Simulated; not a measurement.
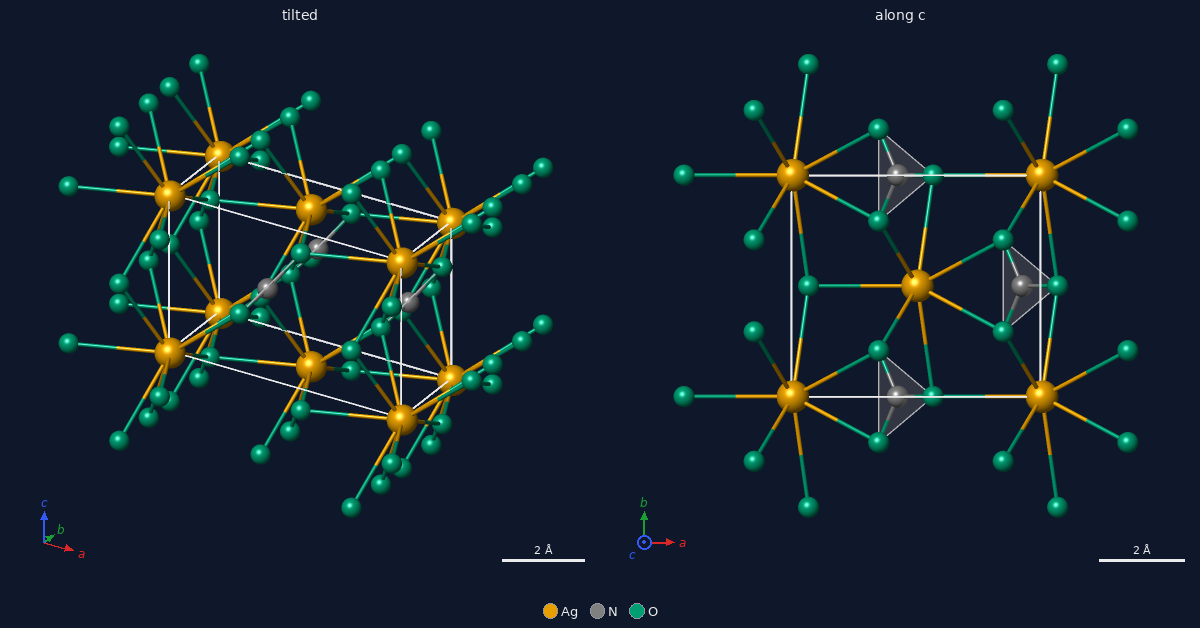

Crystal structure, polyhedral style, seen slightly off an axis and along the c axis. The frame is the conventional unit cell; atoms at its boundary are shown with their periodic copies. Some neighbours outside the box are added.

AgNO3, space group Cm (No. 8), a = 6.059 Å, b = 5.237 Å, c = 3.946 Å, α = 90.00°, β = 103.45°, γ = 90.00°. Provenance: a structure based on an entry of the Crystallography Open Database. The cell was then strained or its atoms displaced on purpose. It was run through an electronic-structure code as a DFT input.

This one geometry was computed with an electronic-structure code (DFT, plane waves, PAW) at three levels of theory: PBE, r2SCAN and HSE06.

Which level gives the highest pressure at this volume, and what does that say about its equilibrium volume?

Highest: PBE (4.4 GPa), which points to the largest equilibrium volume. Lowest, with the smallest volume: r2SCAN (-0.7 GPa) and HSE06 (-1.1 GPa). Levels within 0.5 GPa of each other can't be told apart.

How does the band gap change with the level of theory?

PBE: a gap of 1.65 eV, indirect; r2SCAN: a gap of 2.09 eV, indirect; HSE06: a gap of 3.50 eV, indirect.

Collect the results in a table.

| level | cutoff (eV) | k-mesh of the run's cell | gap (eV) | pressure (GPa) |
| --- | --- | --- | --- | --- |
| PBE | 420 | 6×6×6 | 1.65 | 4.4 |
| r2SCAN | 500 | 6×6×6 | 2.09 | -0.7 |
| HSE06 | 420 | 4×4×4 | 3.50 | -1.1 |

Gaps are taken on the k-mesh, the band path or extra points of each run.

Wall-clock times with 5 atoms in the input: PBE single point, 3.7 s; r2SCAN single point, 8.1 s; HSE06 single point, 48 s. They ran on 4 threads of Arm Neoverse V1. Launch command: `dft run input.yaml --threads 4 --pin off --max-ram 4608MiB --backend cpu --events-out ev --progress --plain --runs-dir out`. This isn't a like-for-like benchmark. The hosts were shared, so the times are rough. The program was a development build.
